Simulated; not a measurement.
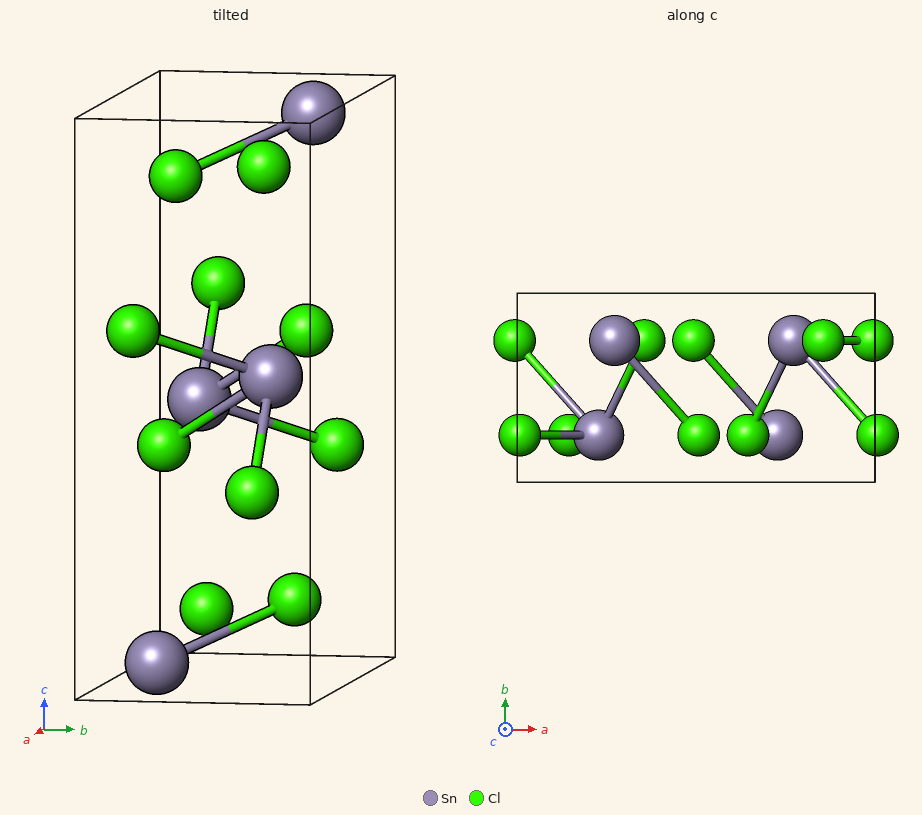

Ball-and-stick drawing of the structure, looking slightly off an axis and along the c axis. The lines enclose the conventional unit cell; boundary atoms appear with their images.

SnCl₂, space group Pnma (No. 62), a = 8.14 Å, b = 4.30 Å, c = 10.51 Å, α = 90.00°, β = 90.00°, γ = 90.00°.

Setup: unnamed code, DFT PBE, scalar-relativistic, plane waves, PAW; a cutoff energy of 420 eV, k-grid 4×6×4, Gaussian smearing of 0.02 eV, no spin polarisation.

Question: Metal or not?

Answer: An insulator at this level, with a gap of 3.13 eV on the k-mesh (the true edges may lie between mesh points, so the gap can be somewhat smaller).

Provenance: a structure listed in the Materials Project. Atoms and cell were optimised with the program, DFT PBE, scalar-relativistic, plane waves, PAW.

Cost: the PBE cell relaxation behind this (12 atoms in its input) needed 6.6 min of wall time on one thread of Arm Neoverse V2, with a peak memory of 0.93 GiB. The host was shared, so the time is rough. The program was a development build.
